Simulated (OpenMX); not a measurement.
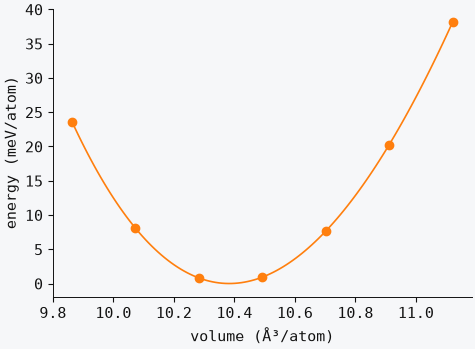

The plot gives the computed energy against volume.

Method: DFT in numerical atomic orbitals with pseudopotentials, collinear spins; energies at scaled volumes of the given cell, shape and fractions fixed, counted from the fit's minimum, third-order Birch-Murnaghan fit (OpenMX 3.8.5). Level: LDA, collinear spin.

For which of these solids was it computed?
A. MnF₂, P4_2/mnm (No. 136)
B. Ni, Fm-3m (No. 225)
C. Co, P6_3/mmc (No. 194)

Answer. B, Ni: energy from 0.76 meV/atom to 38.20 meV/atom, V0 10.38 Å³/atom, B0 264 GPa. The others give: Co, energy from 0.38 meV/atom to 74.41 meV/atom, V0 10.27 Å³/atom, B0 288 GPa; MnF₂, energy from 0.06 meV/atom to 43.15 meV/atom, V0 12.54 Å³/atom, B0 114 GPa.

For Co, limits of the calculation: the atomic fractions, and in a volume scan the shape, are frozen while scaling, which makes layered, chain and framework solids too stiff.

For MnF₂, limits of the calculation: the atomic fractions, and in a volume scan the shape, are frozen while scaling, which makes layered, chain and framework solids too stiff.

Time and hardware: 21 of the runs behind this (LDA single point) needed 2.4 to 9.3 min of wall time each (median 4.6 min), on one thread of various Intel Xeon processors. Launch command of the longest: `openmx MnF2.dat -nt 1 > MnF2.std`. The hosts were shared with other jobs.
